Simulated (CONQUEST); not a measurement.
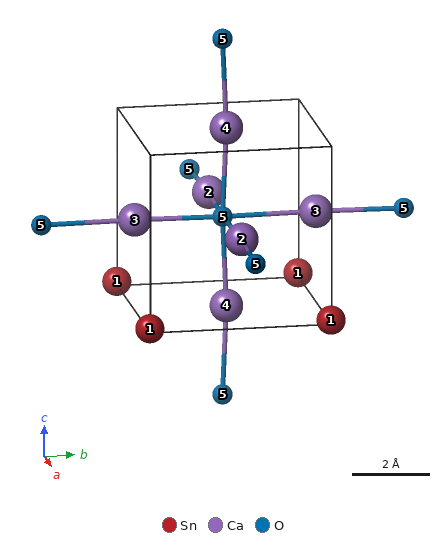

The input geometry (ball-and-stick view of the cell of the calculation, seen slightly off an axis; bonded neighbours outside the cell are drawn too; atoms are numbered from 1 in the order of the input).

**Converge calculation, with input and output: Ca3SnO**

The run: converge calculation of Ca3SnO (5 atoms in the cell). Method and program: Kohn-Sham DFT of a periodic cell, PBEsol, PseudoDojo NC PBEsol, no spin polarisation (CONQUEST 1.3).

The structure derives from an entry of the Crystallography Open Database. It belongs to a series of runs on one base structure; here: k_mesh = [3, 3, 3].

The program's output:
```
Simulation cell dimensions:     9.1349 a0 x     9.1349 a0 x     9.1349 a0

      Atomic coordinates (a0)
         Atom         X         Y         Z  Species
            1    0.0548    9.0915    0.2349        1
            2    9.1204    4.6058    4.5790        2
            3    4.3723    0.0695    4.5418        2
            4    4.4778    4.6757    9.0799        2
            5    4.6307    4.4507    4.5646        3

WARNING: matrix size is a prime number      73

WARNING: prime: set block_size_c = block_size_r = 1

         Monkhorst-Pack mesh:   3 x   3 x   3 gamma-centred
        This calculation includes non-local pseudopotentials,
         with a maximum core radius of      9.72104605

    Job title: Ca3SnO
    Job to be run: static calculation

    Ground state search:
      Support functions represented with PAO basis
      1:1 PAO to SF mapping
      Non-spin-polarised electrons
      Solving for the K matrix using diagonalisation
      Using Fermi-Dirac smearing

    Integration grid size:     60 x   60 x   60

    Integration grid spacing:  0.152 a0 x 0.152 a0 x 0.152 a0

    Number of species:  3
    --------------------------------------------------------
    |   #  mass (au)  Charge (e)  SF Rad (a0)  NSF  Label  |
    --------------------------------------------------------
    |   1    118.710      14.000        7.765   18  Sn     |
    |   2     40.080      10.000        9.896   14  Ca     |
    |   3     16.000       6.000        5.024   13  O      |
    --------------------------------------------------------
          SCF tolerance:                 0.00000100
          SCF iterations:               100

    LibXC version:  6. 2. 2
    Using the GGA functional Perdew, Burke & Ernzerhof SOL
    Using the GGA functional Perdew, Burke & Ernzerhof SOL

           radial cut-off to be used is taken to be max PAO cut-off radius for this species:    7.493784

           greatest ang. mom. for making density from PAOs:  2

           radial cut-off to be used is taken to be max PAO cut-off radius for this species:    9.721046

           greatest ang. mom. for making density from PAOs:  2

           radial cut-off to be used is taken to be max PAO cut-off radius for this species:    4.856058

           greatest ang. mom. for making density from PAOs:  2
    Minimum blocs/proc is     3375. Maximum blocs/proc is     3375
    set_atom_dens: In set_atomic_density, electrons :      50.000000000000
 matrix_size & matrix_size_padH =           73          73

    Screened ion int: energy:    -155.612865757323 Ha

    new_SC_potl: Starting.  Tolerance:  0.10000E-05

    PulayMixSC: Starting Pulay mixing, A_up =  0.500 A_dn =  0.500
    PulayMixSC: Spin non-polarised calculation.
          Harris-Foulkes Energy            :      -211.289710028913248 Ha
          GroundState Energy (E-(1/2)TS)   :      -211.289751594084748 Ha
          Free Energy (E-TS)               :      -211.289793159256249 Ha
          DFT Total Energy                 :      -211.096399539156948 Ha
          Total number of electrons        :        49.999999999999460
    PulayMixSC: Pulay iteration     1 residual:              0.37425E-02
          Harris-Foulkes Energy            :      -211.268048793483644 Ha
          GroundState Energy (E-(1/2)TS)   :      -211.268102100476767 Ha
          Free Energy (E-TS)               :      -211.268155407469891 Ha
          DFT Total Energy                 :      -211.090897743611606 Ha
          Total number of electrons        :        50.000048836901385
    PulayMixSC: Pulay iteration     2 residual:              0.43981E-02
          Harris-Foulkes Energy            :      -211.229468998022753 Ha
          GroundState Energy (E-(1/2)TS)   :      -211.229523058088887 Ha
          Free Energy (E-TS)               :      -211.229577118155021 Ha
          DFT Total Energy                 :      -211.228686787552277 Ha
          Total number of electrons        :        50.000056120672816
    PulayMixSC: Pulay iteration     3 residual:              0.67891E-03
          Harris-Foulkes Energy            :      -211.230112877919765 Ha
          GroundState Energy (E-(1/2)TS)   :      -211.230171694612437 Ha
          Free Energy (E-TS)               :      -211.230230511305081 Ha
          DFT Total Energy                 :      -211.225122308609770 Ha
          Total number of electrons        :        50.000086286482883
    PulayMixSC: Pulay iteration     4 residual:              0.66558E-03
          Harris-Foulkes Energy            :      -211.228912330515413 Ha
          GroundState Energy (E-(1/2)TS)   :      -211.228970755503099 Ha
          Free Energy (E-TS)               :      -211.229029180490812 Ha
          DFT Total Energy                 :      -211.228870446148250 Ha
          Total number of electrons        :        50.000086252541124
    PulayMixSC: Pulay iteration     5 residual:              0.51605E-04
          Harris-Foulkes Energy            :      -211.228902632793279 Ha
          GroundState Energy (E-(1/2)TS)   :      -211.228960954858422 Ha
          Free Energy (E-TS)               :      -211.229019276923538 Ha
          DFT Total Energy                 :      -211.228889280660184 Ha
          Total number of electrons        :        50.000086818333450
    PulayMixSC: Pulay iteration     6 residual:              0.37183E-04
          Harris-Foulkes Energy            :      -211.228900706546710 Ha
          GroundState Energy (E-(1/2)TS)   :      -211.228958912473246 Ha
          Free Energy (E-TS)               :      -211.229017118399781 Ha
          DFT Total Energy                 :      -211.228899188428898 Ha
          Total number of electrons        :        50.000085854622334
    PulayMixSC: Pulay iteration     7 residual:              0.11579E-04
          Harris-Foulkes Energy            :      -211.228900013009820 Ha
          GroundState Energy (E-(1/2)TS)   :      -211.228958243500472 Ha
          Free Energy (E-TS)               :      -211.229016473991123 Ha
          DFT Total Energy                 :      -211.228900010414634 Ha
          Total number of electrons        :        50.000087246389619
    PulayMixSC: Pulay iteration     8 residual:              0.57952E-06
    PulayMixSC: Reached SCF tolerance of  0.57952E-06 after      8 iterations
      | Number of electrons      =        50.000087
      |* band energy as 2Tr[K.H] =       -45.648539225486076 Ha
      |  screened ion-ion energy =      -155.612865757322623 Ha
      |  Ha correction           =        -0.220290408064055 Ha
      |  XC correction           =        -9.747209257234385 Ha
      | GS Energy as E-(1/2)TS   =      -211.228958243500472 Ha
      | Free Energy as E-TS      =      -211.229016473991123 Ha
      |* Harris-Foulkes energy   =      -211.228900013009820 Ha
      |* DFT total energy        =      -211.228900010414634 Ha
      |  estimated accuracy      =        -0.000000002595186 Ha

    force: Forces on atoms (Ha/a0)
    force:  Atom   X              Y              Z
    force:     1  -0.0014372489  -0.0000481505  -0.0060551696
    force:     2  -0.0054418969  -0.0015631492  -0.0010542563
    force:     3   0.0081499742  -0.0019453592   0.0006449264
    force:     4   0.0044771141  -0.0038682376   0.0040882762
    force:     5  -0.0055261925   0.0074522817   0.0018507801

    force: Maximum force :        0.00814997(Ha/a0) on atom         3 in x direction
    force: Force Residual:        0.00753322 Ha/a0
    force: Total stress:          1.82728757     0.17829368    -0.30946927 GPa
                             0.17829368     1.40517644     0.10966759
                            -0.30946927     0.10966759     1.65013673
    force: Average pressure:     -1.62753358 GPa

    force: Finished force
    get_E_and_F: Change in energy during last step of electronic optimisation:  0.69354E-06

    BIBLIOGRAPHY: Please consider citing the following references in the conquest.bib file

    CONQUEST:         Bowler2002pt, Miyazaki2004, Nakata2020
    Basis:            Bowler2019
    DM:               Bowler:2006xr
    Pseudopotentials: Hamann2013, Bowler2019
    XC references from LibXC:

    Warnings written to file Conquest_warnings; please check
```

File coords.dat:
```
    9.1349360864     0.0000000000     0.0000000000
    0.0000000000     9.1349360864     0.0000000000
    0.0000000000     0.0000000000     9.1349360864
5
  0.0059940000   0.9952450000   0.0257190000 1 T T T
  0.9984050000   0.5042000000   0.5012610000 2 T T T
  0.4786310000   0.0076100000   0.4971870000 2 T T T
  0.4901850000   0.5118480000   0.9939760000 2 T T T
  0.5069240000   0.4872220000   0.4996860000 3 T T T
```

This output came from the following input.

The input:
```
IO.Title Ca3SnO
IO.Coordinates coords.dat
IO.FractionalAtomicCoords T
IO.Iprint 2
IO.Iprint_init 1
General.NumberOfSpecies 3
General.PseudopotentialType hamann
AtomMove.TypeOfRun static
AtomMove.FullStress T
Grid.GridCutoff 150
DM.SolutionMethod diagon
Diag.MPMesh T
Diag.GammaCentred T
Diag.MPMeshX 3
Diag.MPMeshY 3
Diag.MPMeshZ 3
Diag.kT 0.00183747
minE.SCTolerance 1e-6
SC.MaxIters 100
IO.AtomChargeOutput T
%block ChemicalSpeciesLabel
1 118.710 Sn
2 40.080 Ca
3 16.000 O
%endblock
```

Command:
```bash
OMP_NUM_THREADS=1 Conquest
```

Key numbers:

| quantity | value |
| --- | --- |
| outcome | converged |
| space group (tolerance 0.01 Å) | P1 (1) |
| electrons treated | 50 |
| free energy | −5747.8344 eV |
| Fermi energy of the self-consistent step | −5.942 eV |
| gap on the k-point mesh | 0.19 eV |
| pressure | −1.63 GPa |
| largest force (length of the vector) | 0.486 eV/Å |
| hardware | 1 thread of INTEL XEON PLATINUM @ 2.10GHz (Emerald Rapids), 24 GiB of memory available, shared host |
| wall time | 1.8 min |
| peak memory | 2.2 GiB |

Notes:

Settings noted for this run: k_mesh = [3, 3, 3]. The settings depart from the standard set-up of this series, which can bear on the numbers. Further notes kept with the run: readDiagInfo: matrix size is a prime number 73; readDiagInfo: prime: set block_size_c = block_size_r = 1.
